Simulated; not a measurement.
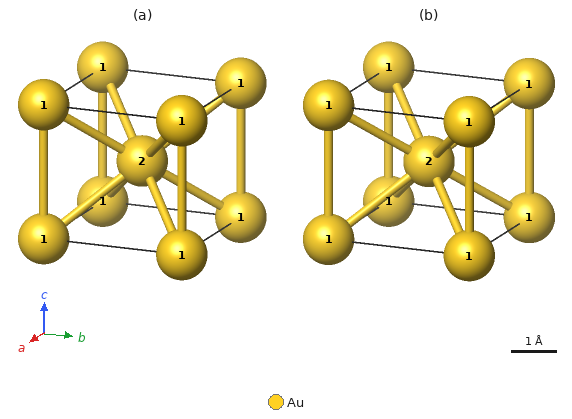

The structure of crystalline Au (set up in I4/mmm) before (left) and after (right) a relaxation, at one scale.

A ball-and-stick model of the cell of the calculation, reduced to other axes, seen slightly off an axis. Lengths and directions refer to the drawn axes.

Case: uniaxial strain along a of -6.0 %; b, c and atoms relaxed.

The calculation used an electronic-structure code, DFT PBE, scalar-relativistic, plane waves, PAW. Settings: plane-wave cutoff 420 eV; k-point mesh 16 × 16 × 16; occupations gaussian; smearing width 0.1 eV; no spin polarisation; cell relaxed at fixed a, angles; force threshold 0.008 eV/Å; at most 40 steps.

Q: What changed between the two?

A: After 3 accepted moves (5 points after the start) the energy has fallen by 10.3 meV per atom. All forces vanish by symmetry, so only the cell relaxes. Pressure: 5.25 GPa at the start and −0.23 GPa at the end. The line search rejected the trial step at point 1 of the run, counted from 0. At 1 point the geometry stayed and the basis and grid were re-selected for the new cell (energy shift of 0.2 meV per atom at most each time). No atom moves by more than 0.005 Å relative to the cell. The volume changes by +3.7 %, with a = b 3.351 → 3.412 Å (+1.8 %), c unchanged at 3.103 Å. Some distances before and after: Au1–Au2 2.832 → 2.869 Å. The space group stays I4/mmm (No. 139). The run took 2.5 min on 1 thread of Arm Neoverse N1, with other jobs on the host, peak memory 0.52 GiB.
